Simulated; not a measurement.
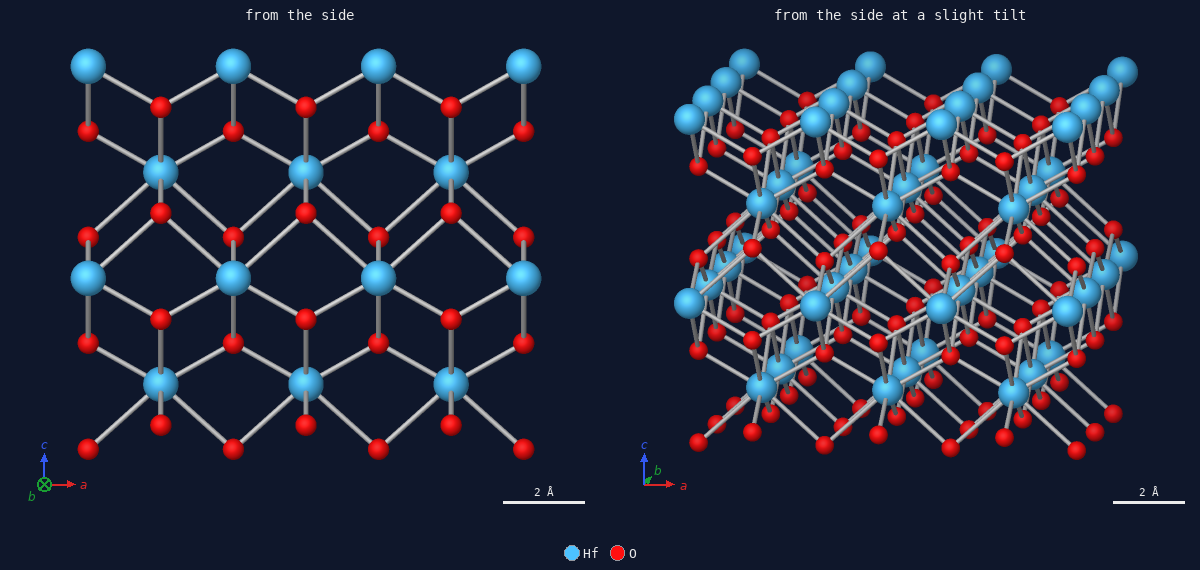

A ball-and-stick picture of a periodic slab, seen from the side and from the side at a slight tilt. The surface normal points up in side views; the vacuum is left out. 3×3 cells are drawn in the plane, with atoms at the edges repeated.

The cell holds 4 Hf, 8 O.

Give the termination of both faces.

The top face ends in Hf, the bottom face in O. The faces differ, so the slab can carry a dipole.

How far apart are the outermost atoms along the normal?

About 10 Å from the lowest to the highest atom.

The cell started as a structure listed in the Materials Project. The crystal was then opened or pressed together across a cut. A calculation with the program used it as input.

At this level of theory the run's own cell isn't at rest (forces up to 2.5 eV/Å), so its distances can differ from those at equilibrium, the more so the softer the solid.

Timing: the PBE single point behind this (12 atoms in its input) took 46 s of wall time on 2 threads of Arm Neoverse V2, with a peak memory of 0.76 GiB. The host was shared, and the program was a development build.
